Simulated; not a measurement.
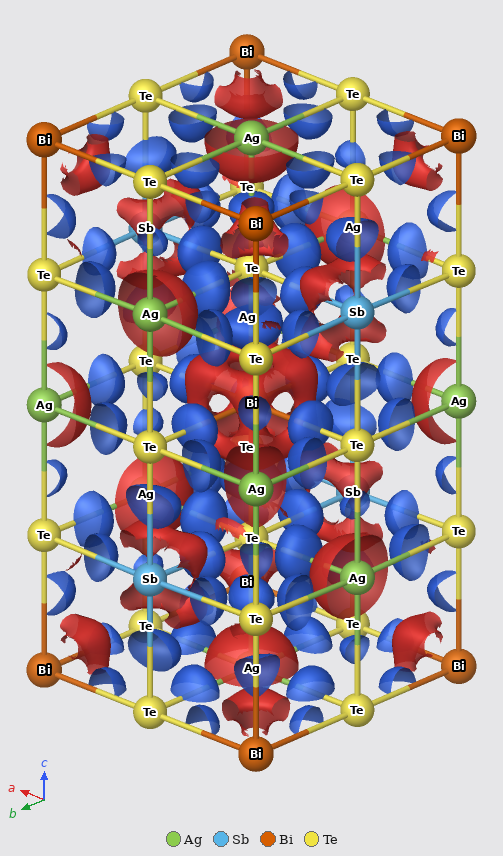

Figure 1: Ag2BiSbTe4. Density of the crystal less the sum of free-atom densities: blue surfaces at +0.02 and red ones at −0.02 e/Å³, in the conventional cell seen at an oblique angle (the regions close to the nuclei are left out). Cores are masked to 0.9 Å (Ag), 0.9 Å (Sb), 0.9 Å (Bi) and 0.9 Å (Te).

Space group I-4m2. The cell comes from a database of computed structures, not from a measurement.

These are results of DFT PBE, scalar-relativistic, plane waves, PAW, not measurements.

The plotted fields are those of the smooth pseudo-waves, so they aren't physical inside the PAW spheres.

Q: What does the deformation density say about the bonding?

A: Ag–Te (3.03 Å): Δρ is +0.03 e/Å³ at the midpoint.
- Sb–Te (3.08 Å): Δρ is +0.05 e/Å³ at the midpoint.
- Bi–Te (3.10 Å): Δρ is +0.04 e/Å³ at the midpoint.
- Over the whole cell, outside the masked cores, the largest gain, 0.05 e/Å³, lies 1.4 Å from a tellurium nucleus and 1.7 Å from an antimony one, and the largest loss, 0.03 e/Å³, lies 1.1 Å from a bismuth nucleus.
- The rearranged charge, half the integral of |Δρ|, is about 0.13 e an atom.
- Bader charges: Ag +0.17, Sb +0.47, Bi +0.68 and Te −0.37 e.

Q: Metal or insulator at this level?

A: It is a metal at this level of theory.

The run took 110 s on 2 threads of Arm Neoverse N1 (shared host), peak memory 0.93 GiB.
